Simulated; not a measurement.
Input file:

```
crystal:
  lattice:
    - [0.0, 2.1898675894, 2.1898675894]
    - [2.1898675894, 0.0, 2.1898675894]
    - [2.1898675894, 2.1898675894, 0.0]
  atoms:
    - { symbol: Si, position: [0.0, 0.0, 0.0] }
    - { symbol: C, position: [0.25, 0.25, 0.25] }
basis:
  ecutwfc: 500
kpoints:
  mp_grid: { grid: [10, 10, 10] }
  band_path:
    path:
      - [[0.0, 0.0, 0.0], [-0.5, -0.5, 0.0], [-0.375, -0.375, 0.25]]
      - [[-0.375, 0.0, 0.375], [0.0, 0.0, 0.0], [0.0, 0.0, 0.5], [-0.5, -0.25, 0.25], [-0.5, -0.5, 0.0]]
    npoints: 14
hamiltonian:
  xc: r2scan
scf:
  occupations: { method: gaussian, width: 0.02 }
  n_extra_bands: 6
output:
  forces: true
  stress: true
  eigenvalues: true
  populations: true
  dos: { projected: true, de: 0.02, nscf_kmesh: { grid: [15, 15, 15] } }
  bader: true
  write_density: true
  write_potential: true
  elf: true
  volumetric_format: npy
```

Command:

```sh
dft run input.yaml --threads 1 --pin off --max-ram 2560MiB --backend cpu --events-out ev --progress --plain --runs-dir out
```

Below, planes, directions and counts refer to the conventional cell (a = 4.38 Å, b = 4.38 Å, c = 4.38 Å, α = 90.00°, β = 90.00°, γ = 90.00°).

Space group F-43m; computed pressure about −4 GPa in this cell.

Computed with DFT r2SCAN, scalar-relativistic, plane waves, PAW.

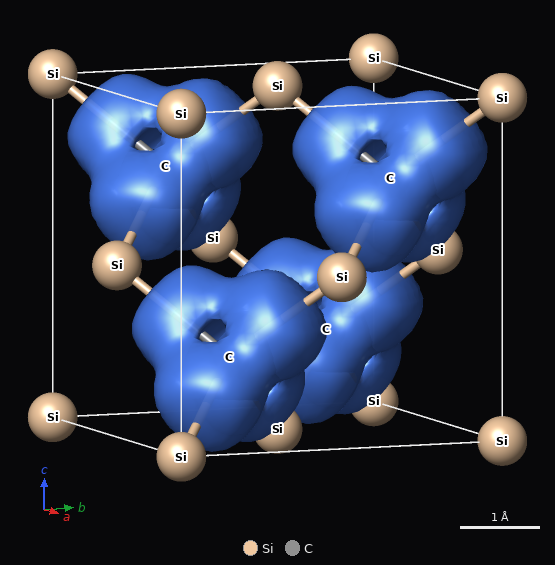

SiC. Isosurface of the ELF at 0.7 (blue), seen slightly off an axis. Core shells and regions of very low density are left out. Sticks mark near contacts.

Core electrons are frozen (PAW), and the valence fields are smoothed inside the atomic spheres.

Q: Identify the bonds, lone pairs and shells in this picture.

A: The surface consists of four regions on C in which the atom's valence shell and bonds are merged, counted in one cell of 8 atoms. Any copies at cell faces, edges or corners count once. Profiles from the grid: Si–C (1.90 Å): the ELF peaks at about 0.95 between the atoms, as expected for a shared electron pair.

Q: Does the calculation give a band gap?

A: It is gapped, with a Kohn–Sham gap of 1.7 eV at the computed k-points (the band edges may lie off the mesh, which would make the gap smaller).

Q: What Bader charges does the calculation give?

A: Electrons move from Si towards C. Bader charges: Si +2.86 and C −2.86 e.

Cost: the r2SCAN single point behind this (2 atoms in its input) took 21 s (wall time) on one thread of Arm Neoverse V2, with a peak memory of 0.33 GiB. The host was shared, and the program was a development build.
